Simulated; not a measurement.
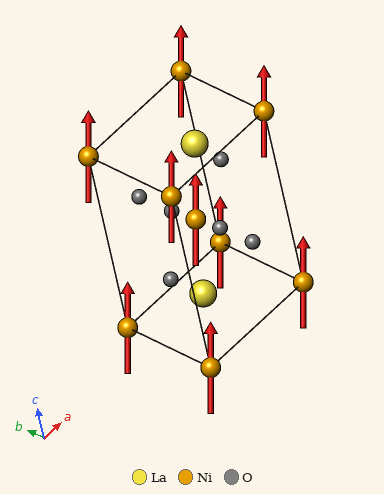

Shown here is a spheres-only view of the crystal, taken slightly off an axis. The parallelepiped is the simulation cell. Arrows are the site magnetic moments above 0.25 μB (those induced on non-metal atoms are left out); longer means larger, and red and blue are up and down (without spin-orbit coupling the axis itself is arbitrary).

This is the state reached for LaNiO3. Run with an electronic-structure code, DFT PBE+U, scalar-relativistic, plane waves, PAW and these settings: cutoff 420 eV, a 6×6×6 mesh of k-points, Gaussian smearing of 0.05 eV, U_eff = 6.20 eV on Ni d, collinear spins.

### Classify the order and state the moments.

Ferromagnetic (within this cell). Site moments: 2 Ni +1.4 μB. The net spin moment of the whole cell is 2.0 μB, including what lies between the atoms and on sites without an arrow.

The initial geometry was a structure as deposited in the Crystallography Open Database. The cell was then strained or its atoms displaced on purpose. A calculation with the program used it as input.

At this level of theory the cell isn't at rest (force components up to 2.1 eV/Å), so its distances can differ from those at equilibrium, the more so the softer the solid, and its magnetic state may change on relaxation.

The PBE+U single point behind this (10 atoms in its input) took 64 s (wall time) on 4 threads of AMD EPYC 7R43 (Zen 3), with a peak memory of 1.2 GiB. The command was `dft run input.yaml --threads 4 --pin off --max-ram 8192MiB --backend cpu --events-out ev --progress --plain --runs-dir out`. The host was shared with other jobs. The program was a development build.
